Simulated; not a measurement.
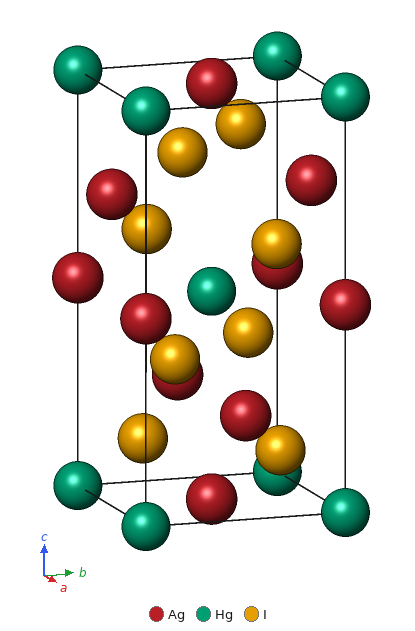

This spheres-only model is shown slightly off an axis. The parallelepiped is the conventional unit cell.

Ag₂HgI₄, space group I-4 (No. 82), a = 6.427 Å, b = 6.427 Å, c = 12.948 Å, α = 90.00°, β = 90.00°, γ = 90.00°. Starting structure: a structure as deposited in the Crystallography Open Database. Earlier steps of the study may have refined or changed the cell and positions. It was run through an electronic-structure code as a DFT input.

This one geometry was computed with an electronic-structure code (DFT, plane waves, PAW) at five levels of theory: PBE, HSE06, r2SCAN, PBE0 and PBE with spin-orbit coupling. It was relaxed beforehand with r2SCAN.

Question: How does the band gap change with the level of theory?

Answer: PBE with spin-orbit coupling: a gap of 1.00 eV, direct; PBE: a gap of 1.24 eV, direct; r2SCAN: a gap of 1.59 eV, direct; HSE06: a gap of 2.22 eV, direct; PBE0: a gap of 2.88 eV, direct.

Question: Collect the results in a table.

Answer:
| level | cutoff (eV) | k-mesh of the run's cell | gap (eV) | pressure (GPa) |
| --- | --- | --- | --- | --- |
| PBE | 420 | 6×6×6 | 1.24 | 0.8 |
| HSE06 | 420 | 4×4×4 | 2.22 | 0.3 |
| r2SCAN | 500 | 6×6×6 | 1.59 | 0.0 |
| PBE0 | 420 | 4×4×4 | 2.88 | 0.2 |
| PBE with spin-orbit coupling | 420 | 6×6×6 | 1.00 | 0.7 |

Gaps are taken on the k-mesh or band path of each run.

Timing: 5 timed runs behind this (inputs of 7 atoms) took 12 s to 2.3 min of wall time each (median 59 s), on 2 threads of AMD EPYC 7R13 (Zen 3), plus one NVIDIA H100 GPU for 3 of the runs. For example: PBE band structure, 54 s on 2 threads; PBE0 single point, 2.3 min on one NVIDIA H100 GPU, with 2 threads. This isn't a like-for-like benchmark. The hosts were shared, and the program was a development build.
